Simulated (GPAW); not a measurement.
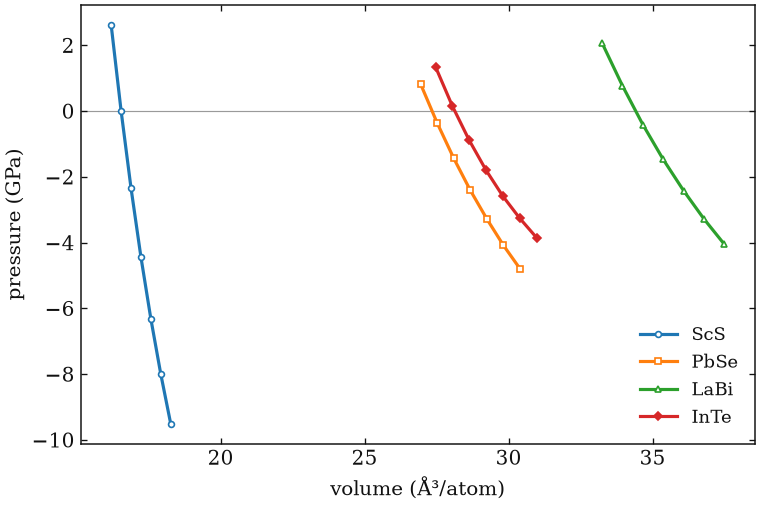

The figure shows the pressure against volume, with one curve for each compound, for InTe, LaBi, PbSe and ScS (all in space group Fm-3m (No. 225)).

Calculation (GPAW 26.7.0): PAW DFT in plane waves, on a grid or in atomic orbitals, no spin polarisation; energies at scaled volumes of the given cell, shape and fractions fixed, counted from the fit's minimum, third-order Birch-Murnaghan fit. Level: LDA.

```tsv
setting	value
occupations	Fermi–Dirac
smearing width	0.05 eV
potentials	GPAW PAW data sets (gpaw data 1.2.1)
```

Settings that differ: ScS: wave cutoff 600 eV, k mesh 7×7×7; PbSe: wave cutoff 600 eV, k mesh 6×6×6; LaBi: wave cutoff 800 eV, k mesh 6×6×6; InTe: wave cutoff 600 eV, k mesh 6×6×6.

Give the values behind the plot as a table.

ScS:
```tsv
volume (Å³/atom)	pressure (GPa)
16.20	2.62
16.54	0.01
16.89	-2.34
17.23	-4.44
17.58	-6.32
17.92	-8.00
18.27	-9.51
```

PbSe:
```tsv
volume (Å³/atom)	pressure (GPa)
26.95	0.81
27.52	-0.37
28.10	-1.44
28.67	-2.41
29.24	-3.28
29.82	-4.08
30.39	-4.79
```

LaBi:
```tsv
volume (Å³/atom)	pressure (GPa)
33.25	2.07
33.95	0.77
34.66	-0.41
35.37	-1.47
36.08	-2.42
36.78	-3.28
37.49	-4.05
```

InTe:
```tsv
volume (Å³/atom)	pressure (GPa)
27.46	1.34
28.05	0.15
28.63	-0.89
29.22	-1.80
29.80	-2.59
30.39	-3.26
30.97	-3.85
```

Note: compensation charges of f shells cut short (LaBi); spin-orbit coupling left out, heavy elements (PbSe, LaBi).

Cost: 4 timed runs behind this (LDA equation of state; inputs of 2 atoms) took 51 s to 2.4 min of wall time each, on one thread of various AMD EPYC, Arm Neoverse and Intel Xeon processors. The hosts were shared, so the times are rough.
